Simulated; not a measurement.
System: HfS, space group P-6m2 (No. 187).

The given structure:
```xyz
2
Lattice="3.3584 0.0000 0.0000 -1.6792 2.9085 0.0000 0.0000 0.0000 3.4075" Properties=species:S:1:pos:R:3 pbc="T T T"
Hf    0.0000    0.0000    0.0000
S     1.6792    0.9695    1.7037
```

One of the inputs:
```
crystal:
  lattice:
    - [3.3586082946, 0.0, 0.0]
    - [-1.6793041473, 2.9086401044, 0.0]
    - [0.0, 0.0, 3.4073632312]
  atoms:
    - { symbol: Hf, position: [0.0, 0.0, 0.0] }
    - { symbol: S, position: [0.6666666667, 0.3333333333, 0.5] }
basis:
  ecutwfc: 420
kpoints:
  mp_grid: { grid: [12, 12, 12] }
hamiltonian:
  xc: pbesol
scf:
  occupations: { method: fermi_dirac, width: 0.15 }
output:
  eigenvalues: true
phonons:
  method: dfpt
  eigenvectors: true
```

Command:
```bash
dft run input.yaml --threads 1 --pin off --max-ram 3072MiB --backend cpu --events-out ev --progress --plain --runs-dir out
```

Method: mode Grüneisen parameters, minus d ln(frequency) over d ln(volume), from cells at 0.98 and 1.02 times the rest volume with shape and atoms relaxed, modes matched by rank; plane waves with PAW datasets, Γ-centred k mesh. Level: PBEsol, no spin polarisation.

- wave cutoff: 420 eV
- k mesh: 12×12×12
- occupations: Fermi–Dirac
- smearing width: 0.15 eV
- phonon method: linear response
- q mesh: 1×1×1

Describe the result: the mode Grüneisen parameters against frequency.

They run from 1.42 to 2.12; none is negative, so every mode shown stiffens under compression.

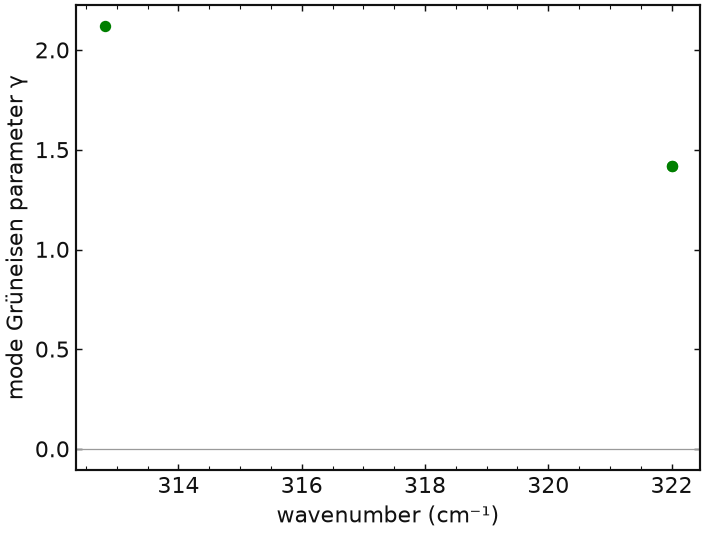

Limits of the calculation: metal sensitive to the k mesh.

Wall-clock times: PBEsol fixed-volume relaxation (2 runs, 2 atoms), 34 to 35 s each; PBEsol cell relaxation (2 atoms), 36 s; PBEsol phonon run (3 runs), 72 to 97 s each. They ran on one thread of Arm Neoverse V1 or Arm Neoverse V2. This isn't a like-for-like benchmark. The hosts were shared with other jobs. The program was a development build.
